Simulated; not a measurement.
Mo

```yaml
crystal:
  lattice:
    - [3.16762, 0.00000, 0.00000]
    - [0.00000, 3.16762, 0.00000]
    - [0.00000, 0.00000, 3.23097]
  atoms:
    - { symbol: Mo, position: [0.00000, 0.00000, 0.00000] }
    - { symbol: Mo, position: [0.50000, 0.50000, 0.50000] }
```

Space group I4/mmm; a cell that goes back to a database of computed crystals (as listed there, or changed since), not necessarily the ambient phase; computed pressure about −7 GPa in this cell.

The calculation used Kohn-Sham DFT of a periodic cell, PBE, built-in PAW.

Q: What will maps of the valence pseudo-density and electron localisation function show?

A: Mo–Mo (2.76 Å): ρ is about 0.36 e/Å³ halfway; the ELF is about 0.30 at the midpoint.

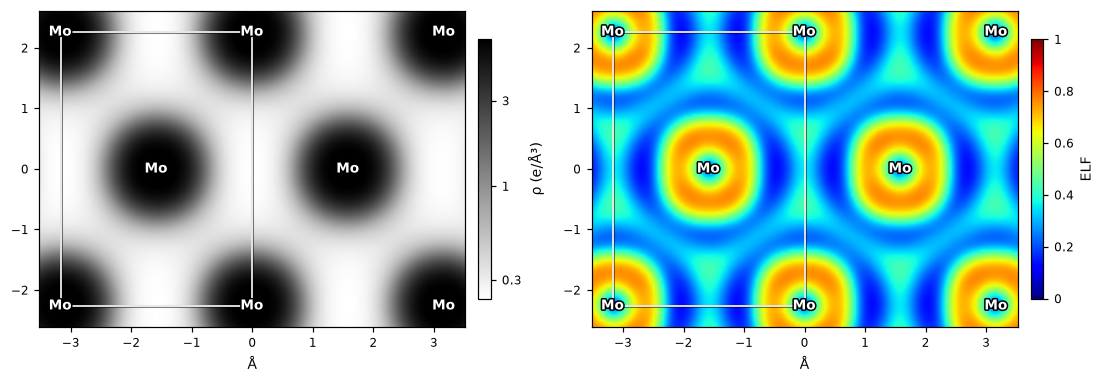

Computed valence pseudo-density and electron localisation function on the (011̄) plane of the conventional cell, in this order. 

In a PAW calculation such maps are meaningful between the atoms, not at the nuclei.

Run time: the PBE band structure behind this took 1 s of wall time on 2 threads of Arm Neoverse V2, with a peak memory of 0.27 GiB. The host was shared with other jobs. The program was a development build.
